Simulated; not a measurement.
BiClO

Input

```
crystal:
  lattice:
    - [3.8933967, 0.0, 0.0]
    - [0.0, 3.8933967, 0.0]
    - [0.0, 0.0, 7.49318875]
  atoms:
    - { symbol: Bi, position: [0.0, 0.5, 0.83230267] }
    - { symbol: Bi, position: [0.5, 0.0, 0.16769733] }
    - { symbol: Cl, position: [0.5, 0.0, 0.65357837] }
    - { symbol: Cl, position: [0.0, 0.5, 0.34642163] }
    - { symbol: O, position: [0.0, 0.0, 0.0] }
    - { symbol: O, position: [0.5, 0.5, 0.0] }
basis:
  ecutwfc: 500
kpoints:
  mp_grid: { grid: [6, 6, 4] }
hamiltonian:
  xc: r2scan
scf:
  occupations: { method: gaussian, width: 0.02 }
output:
  forces: true
  stress: true
  eigenvalues: true
  write_density: true
  write_potential: true
  elf: true
  volumetric_format: npy
relax:
  adjacent_minimum: "off"
  f_tol: 0.01
  max_steps: 80
  cell: { stress_tol: 0.05 }
```

Command:

```sh
dft run input.yaml --threads 1 --pin off --max-ram 2560MiB --backend cpu --events-out ev --progress --plain --runs-dir out
```

Below, planes, directions and counts refer to the conventional cell (a = 3.89 Å, b = 3.89 Å, c = 7.58 Å, α = 90.00°, β = 90.00°, γ = 90.00°).

The fields are those of the run's last geometry, not of the input's.

Space group P4/nmm; a cell that goes back to a database of computed crystals (as listed there, or changed since), not necessarily the ambient phase; started from the database_129 prototype, which need not be the ambient phase.

Level of theory: DFT r2SCAN, scalar-relativistic, plane waves, PAW.

The density is the valence pseudo-density of a PAW calculation; it isn't the true density close to the nuclei.

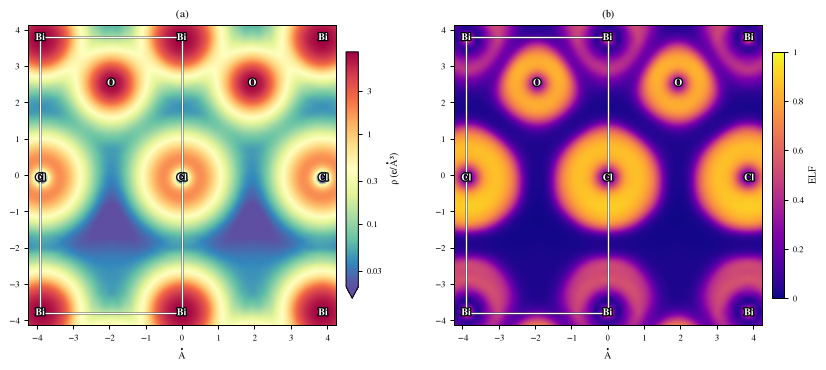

Figure 1. (a) valence electron density; (b) electron localisation function on the (100) plane of the conventional cell.

> What do the fields say about this system?

Atoms in the plane: Bi, Cl and O.
Bi–O (2.32 Å): ρ at the midpoint is about 0.48 e/Å³; the ELF peaks at about 0.85 in the valence shell of O, 0.6 Å from its nucleus, and drops to about 0.20 between the two atoms (no localised pair shows between them).
Between the atoms the lowest density in this plane is 0.01 e/Å³.
The features right at Bi lie inside the PAW spheres, where the map follows smoothed inner orbitals and isn't to be read closely.

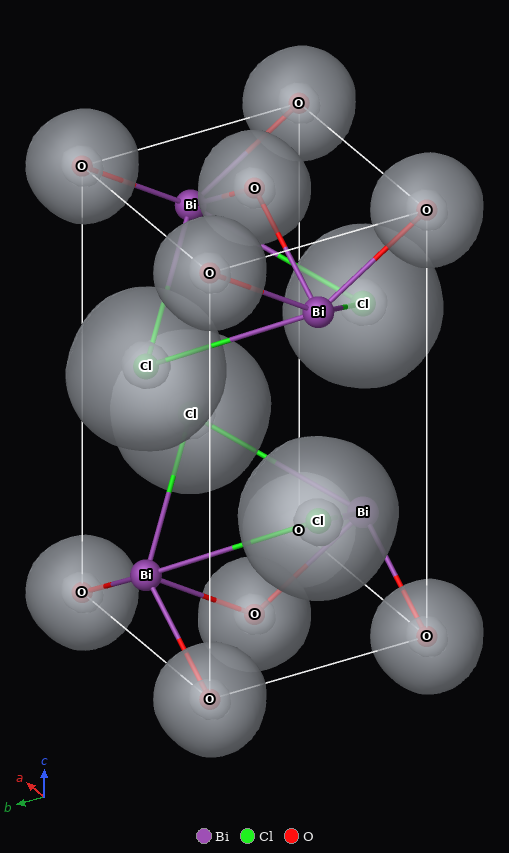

Figure 2. Isosurface of the ELF at 0.65 (grey), seen at an oblique angle. Only the valence region is drawn (cores and ρ < 0.01 e/Å³ removed). Sticks mark near contacts.

> Describe the localisation domains.

The ELF exceeds this value in two regions wrapped around Cl (the valence shell of each) and two regions wrapped around O (the valence shell of each), counted in one cell of 6 atoms. Regions shared between cells count once. Profiles from the grid: Bi–Cl (3.07 Å): the ELF peaks at about 0.85 in the valence shell of Cl, 0.8 Å from its nucleus, and drops to about 0.15 between the two atoms.

> Does the calculation make it a metal, or give it a gap?

It is gapped, with a Kohn–Sham gap of 3.1 eV at the computed k-points, an upper bound to the gap of this method.

Cost: the r2SCAN cell relaxation behind this (6 atoms in its input) took 2.7 min on one thread of Intel Xeon Platinum 8175M (Skylake/Cascade Lake), with a peak memory of 0.7 GiB. The host was shared, and the program was a development build.
